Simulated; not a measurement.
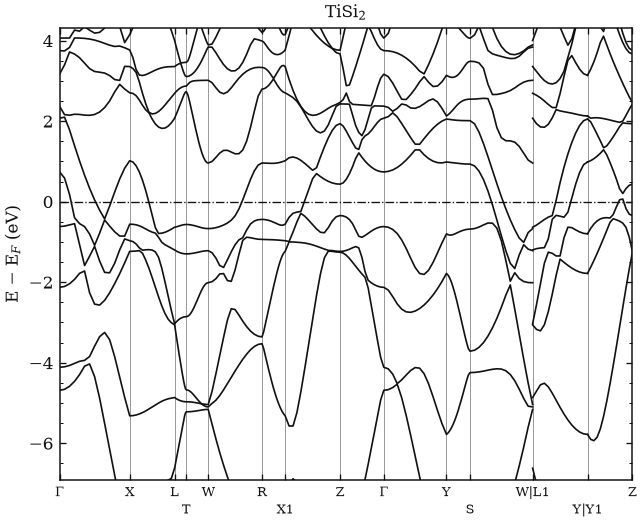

Band structure. Energies are counted from the Fermi level.

Calculation on TiSi₂, space group Immm, 3 atoms in the primitive cell; a = 4.78 Å, b = 4.78 Å, c = 4.78 Å, α = 144.10°, β = 138.02°, γ = 56.40°.

Method: LDA, built-in PAW, no spin polarisation, no spin-orbit coupling, 12×12×12 k mesh, 420 eV cutoff, Fermi-Dirac smearing of 0.05 eV.

Metal, semiconductor or insulator?

Answer. A metal: bands cross the Fermi level along this path.

Which levels at X1 lie nearest to the Fermi level?

Answer. At X1 the nearest levels lie 0.56 eV below and 1.02 eV above the Fermi level.

The PAW data sets were made with another functional. The cell is at −7 GPa in this functional. The cell comes from a database of computed structures, and whether it is the stable form of this composition wasn't checked. Bands are joined in order of energy, so crossings between the computed points show as kinks or gaps. In reduced coordinates of the cell that was run, X is (−0.281, 0.281, 0.281), L is (−0.489, 0.489, 0.072), T is (−0.5, 0.5, 0), W is (−0.75, 0.25, 0.25), R is (−0.5, 0, 0.5), X1 is (−0.719, −0.281, 0.719), Z is (−0.5, −0.5, 0.5), Y is (−0.291, 0.291, −0.291), S is (−0.5, 0, 0), L1 is (−0.511, 0.511, −0.072) and Y1 is (−0.709, −0.291, 0.291).

The LDA band structure behind this (3 atoms in its input) took 8.7 s (wall time) on 2 threads of Arm Neoverse V1, with a peak memory of 0.41 GiB. Command: `dft run input.yaml --threads 2 --pin off --max-ram 5632MiB --backend cpu --events-out ev --progress --plain --runs-dir out`. The host was shared, and the program was a development build.
